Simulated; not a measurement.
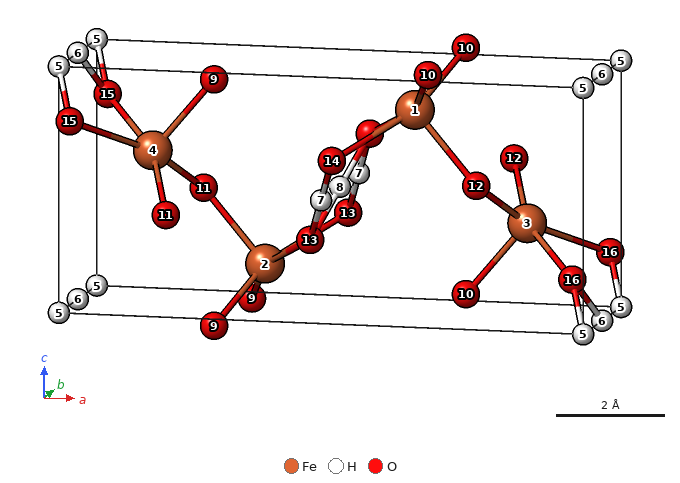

**Figure 1.** The structure (ball-and-stick view of the cell of the calculation, seen slightly off an axis; bonded neighbours outside the cell are drawn too; atoms are numbered from 1 in the order of the input). Near neighbours in the crystal (not all of them lie inside the picture): Fe has 5 O at 1.81 to 2.09 Å; H has 2 O at 1.23 Å; O has 3 Fe at 1.81 to 1.88 Å; O has 2 Fe at 2.09 Å and 2 H at 1.23 Å.

# Run report: FeHO₂, field-gradient calculation (part 1 of 2)

The run: field-gradient calculation of FeHO₂ (Pnma, 16 atoms in the cell). Method and program: DFT, PBE, plane-wave PAW, default files, scalar-relativistic, spin-polarised.

It belongs to a series of runs on one base structure; here: antiparallel start moments at the relaxed positions. Figures and captions count atoms from 1; the log counts them from 0 in places.

Input
```yaml
crystal:
  lattice:
    - [10.0, 0.0, 0.0]
    - [0.0, 3.03, 0.0]
    - [0.0, 0.0, 4.64]
  atoms:
    - { symbol: Fe, position: [0.6609734038, 0.25, 0.85372129], spin: 5.0 }
    - { symbol: Fe, position: [0.3390265962, 0.75, 0.14627871], spin: -5.0 }
    - { symbol: Fe, position: [0.8390265962, 0.75, 0.35372129], spin: 5.0 }
    - { symbol: Fe, position: [0.1609734038, 0.25, 0.64627871], spin: -5.0 }
    - { symbol: H, position: [0.0, 0.0, 0.0] }
    - { symbol: H, position: [0.0, 0.5, 0.0] }
    - { symbol: H, position: [0.5, 0.0, 0.5] }
    - { symbol: H, position: [0.5, 0.5, 0.5] }
    - { symbol: O, position: [0.2779663954, 0.25, -0.0558400203] }
    - { symbol: O, position: [0.7220336046, 0.75, 1.0558400203] }
    - { symbol: O, position: [0.2220336046, 0.75, 0.4441599797] }
    - { symbol: O, position: [0.7779663954, 0.25, 0.5558400203] }
    - { symbol: O, position: [0.4612546473, 0.25, 0.3086574379] }
    - { symbol: O, position: [0.5387453527, 0.75, 0.6913425621] }
    - { symbol: O, position: [0.0387453527, 0.75, -0.1913425621] }
    - { symbol: O, position: [0.9612546473, 0.25, 1.1913425621] }
magnetization:
  spin_polarized: true
kpoints:
  mp_grid: { grid: [5, 15, 10] }
scf:
  occupations: { method: fermi_dirac, width: 0.05 }
hamiltonian:
  xc: pbe
  pseudopotentials: { kind: paw }
output:
  forces: true
  stress: true
  populations: true
  efg:
    quadrupole_moments_barn: { Fe: 0.16, H: 0.00285783, O: -0.02558 }
    contact_densities: true
```

Launch command:
```bash
dft run input.yaml --threads 4 --pin off --max-ram 8192MiB --backend cpu --events-out ev --progress --plain --runs-dir out
```

Log
```
Warning: where an SCF of this run starts from atoms to list the orders of its open shells, Fe (sites 0, 2, from 0) starts with 4.00 μB on its 3d shell, in the place of the 5.00 μB that the deck gives it: its open shells can hold no more by Hund's first rule. To start from spheres of the given moment, type scf.initial_density.shell_occupations: []
Warning: where an SCF of this run starts from atoms to list the orders of its open shells, Fe (sites 1, 3, from 0) starts with -4.00 μB on its 3d shell, in the place of the -5.00 μB that the deck gives it: its open shells can hold no more by Hund's first rule. To start from spheres of the given moment, type scf.initial_density.shell_occupations: []
Engine: dft, x86_64-unknown-linux-gnu
Pseudopotentials: kind: paw
Pseudopotential: Fe, paw, valence charge 16, recommended cutoff 420 eV (normal), Fe.paw
Pseudopotential: H, paw, valence charge 1, recommended cutoff 420 eV (normal), H.paw
Pseudopotential: O, paw, valence charge 6, recommended cutoff 420 eV (normal), O.paw
Functional definition: PBE
  parameter kappa = 0.804
  parameter beta = 0.06672455060314922
  exchange = pbe_x(kappa = kappa, mu = beta*pi^2/3)
  correlation = pbe_c(beta = beta)
Crystal: 16 atoms, lattice volume = 140.592 Å³
Basis set: ecut = 420 eV, 2741 PW (Γ), exchange–correlation on 144×48×64 points (8 copies of the dense FFT grid, shifted against one another)
Bands: 84, of which v1, the nominal top of the filled ones, is band 58 counted from 1 (57 counted from 0)
Symmetry: 4 space group operations
Space group: Pmn21 (ITA 31), of the structure as read, at distance tolerance 5.2e-5 Å
Magnetic group: BNS 62.445 (UNI 543), of the structure as read, at distance tolerance 5.2e-5 Å
k-points: 144 of 750 (time reversal used)
Non-local potential: Fe, projectors of the file, l = 0: 3, l = 1: 2, l = 2: 3, l = 3: 1
Non-local potential: H, projectors of the file, l = 0: 2, l = 1: 1
Non-local potential: O, projectors of the file, l = 0: 2, l = 1: 2, l = 2: 1
PAW form: soft (Blöchl's): semilocal exchange-correlation on the pseudo side does not see the compensation charge
PAW one-centre angular grid: Fe, 590 points (default); XC on 64 Gauss nodes
PAW one-centre angular grid: H, 110 points (default); XC on 64 Gauss nodes
PAW one-centre angular grid: O, 110 points (default); XC on 64 Gauss nodes
Initial density: superposition of atomic densities (chi_scale 0.1, normalization cell, long waves kept (reshape's long-wave potential 0.12 eV rms))
Starting moments: Σ|m| = 20 μB on 4 of 16 sites
Starting magnetic order: antiferromagnet; an inversion exchanges its spin sublattices: spin-degenerate at every k-point
Initial wavefunctions: pseudopotential atomic-orbital guess
Functional: x = pbe(κ = 0.804, μ = 0.2195149727645171), c = pbe(β = 0.06672455060314922)
SCF iter   1: F=—  HF=-22519.853264 eV  |F-HF|=—  |Δ(HF+E_count)|=         —  Δρ=1.09e-1 (↑1.09e-1 ↓1.09e-1)  dr2=4.04e1  dr2_m=6.38e0  M=0.000 μB ∫|m|=11.019 μB  β_m=0.30  ethr=3.10e-3  ⟨swp⟩=5.9  Hψ=89470  notcnv=0  defer=123
Mixer restart at iter 1: flushing history
preconditioner: auto → Kerker (q_TF=auto, 2.642 Å⁻¹)  [metal: Δε(μ)=0.001 eV  Ē_g=13.457 eV  σ=0.050 eV  W_gap=0.00  n_scr=44 (ndim 8)  ℏωp=28.7 eV  f_vac=0.000  D(μ)=18.88/eV (n_scr^D=280)]
spin=Collinear: Kerker preconditioning applied to the charge; magnetization (m = ρ↑ − ρ↓) channel mixes plain (no charge-response kernel on spin).
SCF iter   2: F=—  HF=-22519.220538 eV  |F-HF|=—  |Δ(HF+E_count)|=   6.33e-1  Δρ=5.28e-2 (↑5.28e-2 ↓5.28e-2)  dr2=7.05e0  dr2_m=2.32e0  M=-0.001 μB ∫|m|=11.581 μB  β_m=0.39  ethr=3.10e-3  ⟨swp⟩=3.0  Hψ=54806  notcnv=0  defer=4412
SCF iter   3: F=—  HF=-22518.743001 eV  |F-HF|=—  |Δ(HF+E_count)|=   4.78e-1  Δρ=3.84e-2 (↑3.84e-2 ↓3.84e-2)  dr2=3.02e0  dr2_m=1.45e0  M=-0.000 μB ∫|m|=10.958 μB  β_m=0.41  ethr=3.10e-3  ⟨swp⟩=2.6  Hψ=36642  notcnv=0  defer=4470
SCF iter   4: F=—  HF=-22518.396996 eV  |F-HF|=—  |Δ(HF+E_count)|=   3.46e-1  Δρ=1.52e-2 (↑1.52e-2 ↓1.52e-2)  dr2=5.87e-1  dr2_m=1.83e-1  M=-0.000 μB ∫|m|=10.445 μB  β_m=0.62  ethr=2.61e-3  ⟨swp⟩=2.0  Hψ=30925  notcnv=0  defer=4450
SCF iter   5: F=—  HF=-22518.306230 eV  |F-HF|=—  |Δ(HF+E_count)|=   9.08e-2  Δρ=8.98e-3 (↑8.97e-3 ↓8.98e-3)  dr2=2.17e-1  dr2_m=4.40e-2  M=0.000 μB ∫|m|=10.248 μB  β_m=0.76  ethr=5.06e-4  ⟨swp⟩=2.3  Hψ=38764  notcnv=0  defer=4470
SCF iter   6: F=—  HF=-22518.346919 eV  |F-HF|=—  |Δ(HF+E_count)|=   4.07e-2  Δρ=3.75e-3 (↑3.75e-3 ↓3.74e-3)  dr2=4.94e-2  dr2_m=4.58e-3  M=-0.000 μB ∫|m|=10.298 μB  β_m=0.87  ethr=1.87e-4  ⟨swp⟩=2.1  Hψ=36071  notcnv=0  defer=4458
SCF iter   7: F=—  HF=-22518.355980 eV  |F-HF|=—  |Δ(HF+E_count)|=   9.06e-3  Δρ=2.14e-3 (↑2.13e-3 ↓2.14e-3)  dr2=1.96e-2  dr2_m=1.80e-3  M=0.000 μB ∫|m|=10.395 μB  β_m=0.93  ethr=4.26e-5  ⟨swp⟩=2.2  Hψ=39715  notcnv=0  defer=4466
SCF iter   8: F=—  HF=-22518.356597 eV  |F-HF|=—  |Δ(HF+E_count)|=   6.18e-4  Δρ=7.38e-4 (↑7.38e-4 ↓6.98e-4)  dr2=1.50e-3  dr2_m=2.13e-4  M=-0.002 μB ∫|m|=10.455 μB  β_m=0.97  ethr=1.69e-5  ⟨swp⟩=2.6  Hψ=40797  notcnv=0  defer=4466
SCF iter   9: F=—  HF=-22518.356759 eV  |F-HF|=—  |Δ(HF+E_count)|=   1.61e-4  Δρ=4.06e-4 (↑3.66e-4 ↓4.06e-4)  dr2=3.85e-4  dr2_m=7.80e-5  M=0.003 μB ∫|m|=10.465 μB  β_m=0.98  ethr=1.29e-6  ⟨swp⟩=2.8  Hψ=38398  notcnv=0  defer=4466
SCF iter  10: F=—  HF=-22518.356916 eV  |F-HF|=—  |Δ(HF+E_count)|=   1.58e-4  Δρ=4.76e-4 (↑4.19e-4 ↓4.76e-4)  dr2=9.16e-4  dr2_m=3.74e-5  M=-0.004 μB ∫|m|=10.473 μB  β_m=0.82  ethr=3.32e-7  ⟨swp⟩=2.0  Hψ=41247  notcnv=0  defer=4466
SCF iter  11: F=—  HF=-22518.356896 eV  |F-HF|=—  |Δ(HF+E_count)|=   2.07e-5  Δρ=1.58e-4 (↑1.58e-4 ↓1.21e-4)  dr2=4.52e-5  dr2_m=1.04e-5  M=0.001 μB ∫|m|=10.481 μB  β_m=0.91  ethr=3.32e-7  ⟨swp⟩=2.0  Hψ=40073  notcnv=0  defer=4466
SCF iter  12: F=—  HF=-22518.356981 eV  |F-HF|=—  |Δ(HF+E_count)|=   8.55e-5  Δρ=5.83e-5 (↑5.83e-5 ↓5.38e-5)  dr2=5.40e-6  dr2_m=1.85e-6  M=-0.000 μB ∫|m|=10.481 μB  β_m=0.95  ethr=3.90e-8  ⟨swp⟩=2.0  Hψ=39860  notcnv=0  defer=4466
SCF iter  13: F=—  HF=-22518.356986 eV  |F-HF|=—  |Δ(HF+E_count)|=   5.00e-6  Δρ=3.38e-5 (↑2.76e-5 ↓3.38e-5)  dr2=3.72e-6  dr2_m=2.39e-7  M=-0.000 μB ∫|m|=10.481 μB  β_m=0.91  ethr=4.66e-9  ⟨swp⟩=2.0  Hψ=41000  notcnv=0  defer=4466
SCF iter  14: F=—  HF=-22518.356986 eV  |F-HF|=—  |Δ(HF+E_count)|=   5.31e-9  Δρ=1.44e-5 (↑1.44e-5 ↓1.31e-5)  dr2=7.14e-7  dr2_m=5.35e-8  M=-0.000 μB ∫|m|=10.482 μB  β_m=0.95  ethr=3.21e-9  ⟨swp⟩=2.0  Hψ=33986  notcnv=0  defer=4466
SCF iter  15: F=—  HF=-22518.356986 eV  |F-HF|=—  |Δ(HF+E_count)|=   2.91e-8  Δρ=9.72e-6 (↑8.38e-6 ↓9.72e-6)  dr2=2.70e-7  dr2_m=3.99e-8  M=0.000 μB ∫|m|=10.481 μB  β_m=0.97  ethr=6.15e-10  ⟨swp⟩=2.0  Hψ=31985  notcnv=0  defer=4466
SCF iter  16: F=—  HF=-22518.356986 eV  |F-HF|=—  |Δ(HF+E_count)|=   2.82e-8  Δρ=7.36e-6 (↑7.36e-6 ↓5.34e-6)  dr2=3.14e-7  dr2_m=7.95e-9  M=0.000 μB ∫|m|=10.481 μB  β_m=0.92  ethr=2.33e-10  ⟨swp⟩=2.0  Hψ=33301  notcnv=0  defer=4466
SCF iter  17: F=—  HF=-22518.356986 eV  |F-HF|=—  |Δ(HF+E_count)|=   1.87e-8  Δρ=2.07e-6 (↑2.07e-6 ↓1.86e-6)  dr2=2.84e-8  dr2_m=1.05e-9  M=0.000 μB ∫|m|=10.481 μB  β_m=0.96  ethr=2.33e-10  ⟨swp⟩=2.0  Hψ=25542  notcnv=0  defer=4466
SCF iter  18: F=—  HF=-22518.356986 eV  |F-HF|=—  |Δ(HF+E_count)|=   4.03e-9  Δρ=2.46e-6 (↑2.21e-6 ↓2.46e-6)  dr2=2.37e-8  dr2_m=2.22e-9  M=-0.000 μB ∫|m|=10.481 μB  β_m=0.90  ethr=2.45e-11  ⟨swp⟩=2.0  Hψ=38456  notcnv=0  defer=4466
SCF iter  19: F=—  HF=-22518.356986 eV  |F-HF|=—  |Δ(HF+E_count)|=   3.00e-9  Δρ=5.69e-6 (↑5.57e-6 ↓5.69e-6)  dr2=2.38e-7  dr2_m=1.40e-8  M=-0.000 μB ∫|m|=10.481 μB  β_m=0.95  ethr=2.04e-11  ⟨swp⟩=1.0  Hψ=24192  notcnv=0  defer=4466
SCF iter  20: F=-22518.356986 eV  HF=-22518.356986 eV  |F-HF|=2.07e-8  |Δ(HF+E_count)|=   3.04e-9  Δρ=1.78e-6 (↑1.78e-6 ↓1.52e-6)  dr2=2.17e-8  dr2_m=1.03e-9  M=0.000 μB ∫|m|=10.481 μB  ethr=2.04e-11  ⟨swp⟩=8.7  Hψ=94846  notcnv=0
SCF 1 converged in 20 iterations: F = -22518.356986 eV  dr2 = 2.17e-8
  greatest PAW one-centre occupation: 1.002 electrons in one spin orbital (limit 2), on the Fe atom at site 2 (counted from 0), in its partial waves of l = 1
Initial density: read from a saved state, or passed on in memory by an earlier SCF of this step, an earlier step, the calling program or the single point that the run made first
Starting moments: Σ|m| = 20 μB on 4 of 16 sites; this step starts from the density that it was given
Initial wavefunctions: those read from a saved state, or passed on in memory by an earlier step or the calling program
iter 1 solved again at ethr=1.87e-11 eV; its pass at ethr=8.62e-7 eV (dr2=2.17e-8 eV) is discarded
```

Time and hardware: the run behind this (16 atoms in its input) took 97 s (wall time) on 4 threads of AMD EPYC 9R45 (Zen 5), with a peak memory of 3.4 GiB. The host was shared, so the time is rough. The program was a development build.
